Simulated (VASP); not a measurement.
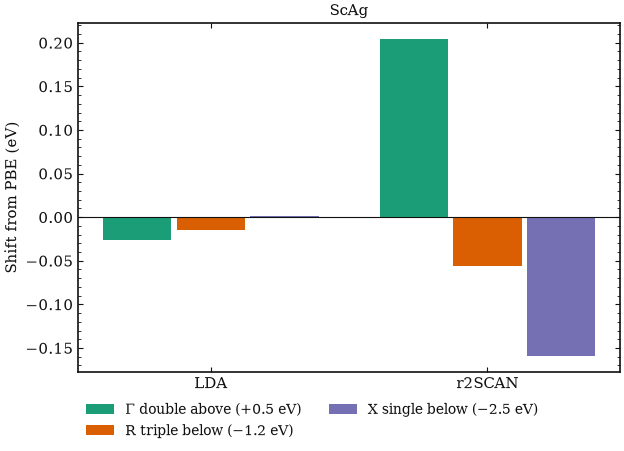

Levels near the Fermi level of CsCl-type ScAg, space group Pm-3m (No. 221), 2 atoms in the cell (cubic a = 3.412 Å), a metal, by three methods on one cell, as shifts from PBE. Each level is counted from the Fermi level of its run and named by k point, degeneracy (spin aside) and side; the legend gives its PBE energy.

Q: Which method departs most from PBE, and how?

A: r2SCAN: it moves Γ double above by +0.20 eV, R triple below by −0.06 eV and X single below by −0.16 eV. At these levels the other method stays within 0.03 eV of PBE.

| method | Γ double above (eV) | R triple below (eV) | X single below (eV) |
| --- | --- | --- | --- |
| LDA | 0.49 | −1.26 | −2.46 |
| PBE | 0.52 | −1.24 | −2.46 |
| r2SCAN | 0.72 | −1.30 | −2.62 |

Settings. LDA: VASP PAW LDA potentials, release 64 (Sc_sv, Ag), 12×12×12 k mesh, 520 eV cutoff, Fermi-Dirac smearing of 0.03 eV (VASP 6.6.1). PBE: VASP PAW PBE potentials, release 64 (Sc_sv, Ag), 12×12×12 k mesh in the self-consistent step, 520 eV cutoff, Fermi-Dirac smearing of 0.03 eV (VASP). r2SCAN: VASP PAW PBE potentials, release 64 (Sc_sv, Ag), 12×12×12 k mesh, 520 eV cutoff, Fermi-Dirac smearing of 0.03 eV (VASP). No run carries moments or holds spin-orbit coupling.

r2SCAN: the PAW data sets were made with another functional. The Fermi levels are those of this mesh and smearing.

Run times: 3 timed runs behind this (inputs of 2 atoms) took 30 s to 2.4 min of wall time each, on one MPI rank of Intel Xeon Platinum 8259CL (Skylake/Cascade Lake) or Intel Xeon Platinum 8559C (Emerald Rapids). Launch command: `mpirun -np 1 vasp_std > vasp.out`. The hosts were shared with other jobs.
